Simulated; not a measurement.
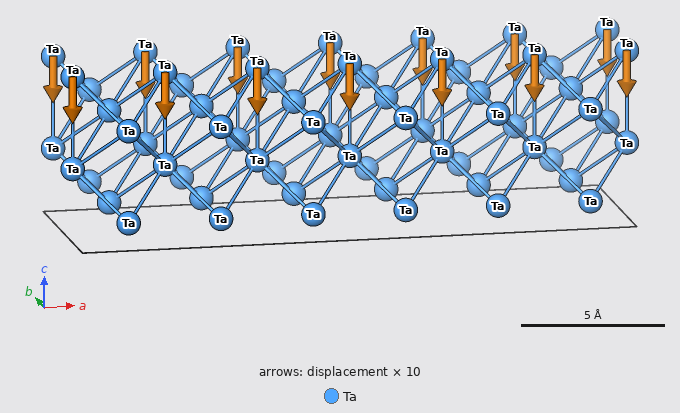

This is a constrained relaxation of a slab of composition Ta (cut from the Im-3m phase). The starting structure is drawn; orange arrows show the displacements, magnified 10 times.

Style: ball-and-stick. Shown: the 1 × 2 repeat of the cell, outlined in the plane, without the vacuum (origin shifted), slightly off an axis.

Case: flat (0 0 1) slab. 12 atoms are held fixed.

Theory: DFT PBE, scalar-relativistic, plane waves, PAW.

The input:
```yaml
crystal:
  lattice:
    - [19.9127378425, 0.0, 0.0]
    - [0.0, 3.3187896404, 0.0]
    - [0.0, 0.0, 18.6375792808]
  atoms:
    - { symbol: Ta, position: [0.0, 0.0, 0.080482555] }
    - { symbol: Ta, position: [0.0833333333, 0.5, 0.169517445] }
    - { symbol: Ta, position: [0.1666666667, 0.0, 0.080482555] }
    - { symbol: Ta, position: [0.25, 0.5, 0.169517445] }
    - { symbol: Ta, position: [0.3333333333, 0.0, 0.080482555] }
    - { symbol: Ta, position: [0.4166666667, 0.5, 0.169517445] }
    - { symbol: Ta, position: [0.5, 0.0, 0.080482555] }
    - { symbol: Ta, position: [0.5833333333, 0.5, 0.169517445] }
    - { symbol: Ta, position: [0.6666666667, 0.0, 0.080482555] }
    - { symbol: Ta, position: [0.75, 0.5, 0.169517445] }
    - { symbol: Ta, position: [0.8333333333, 0.0, 0.080482555] }
    - { symbol: Ta, position: [0.9166666667, 0.5, 0.169517445] }
    - { symbol: Ta, position: [0.0, 0.0, 0.2585523349] }
    - { symbol: Ta, position: [0.0833333333, 0.5, 0.3475872249] }
    - { symbol: Ta, position: [0.1666666667, 0.0, 0.2585523349] }
    - { symbol: Ta, position: [0.25, 0.5, 0.3475872249] }
    - { symbol: Ta, position: [0.3333333333, 0.0, 0.2585523349] }
    - { symbol: Ta, position: [0.4166666667, 0.5, 0.3475872249] }
    - { symbol: Ta, position: [0.5, 0.0, 0.2585523349] }
    - { symbol: Ta, position: [0.5833333333, 0.5, 0.3475872249] }
    - { symbol: Ta, position: [0.6666666667, 0.0, 0.2585523349] }
    - { symbol: Ta, position: [0.75, 0.5, 0.3475872249] }
    - { symbol: Ta, position: [0.8333333333, 0.0, 0.2585523349] }
    - { symbol: Ta, position: [0.9166666667, 0.5, 0.3475872249] }
basis:
  ecutwfc: 420
kpoints:
  mp_grid: { grid: [2, 10, 1] }
hamiltonian:
  xc: pbe
scf:
  occupations: { method: gaussian, width: 0.1 }
output:
  forces: true
  eigenvalues: true
  populations: true
  write_density: true
  write_potential: true
  elf: true
  volumetric_format: npy
relax:
  adjacent_minimum: "off"
  f_tol: 0.02
  max_steps: 45
  constraints: [{ sites: [0, 1, 2, 3, 4, 5, 6, 7, 8, 9, 10, 11] }]
efield:
  axis: 3
  dipole_correction: true
  ramp_width: 0.04
```

Launched with:
```bash
dft run input.yaml --threads 4 --pin off --max-ram 11264MiB --backend cpu --events-out ev --progress --plain --runs-dir out
```

What did the optimiser do to the structure, and how much energy did it gain?

After 4 geometry steps the energy has fallen by 0.509 eV per cell of the calculation. Largest force component left free by the constraints: 0.98 eV/Å at the start, 0.0021 eV/Å at the end. The largest moves, 0.17 Å, are those of Ta14, Ta16, Ta18, Ta20, Ta22 and Ta24. Ta14 goes along the normal (−c). The cell doesn't change. Among the contacts that change: Ta10–Ta22 3.319 → 3.147 Å, Ta13–Ta14 2.874 → 2.784 Å, Ta11–Ta23 3.319 → 3.310 Å. Bond angles that change, for instance: Ta15–Ta16–Ta17 109.5° → 114.9°, Ta15–Ta16–Ta15 70.5° → 73.2°. The run took 5.7 min on 4 threads of Intel(R) Xeon(R) Platinum 8488C (Sapphire Rapids), with other jobs on the host, peak memory 4.9 GiB.
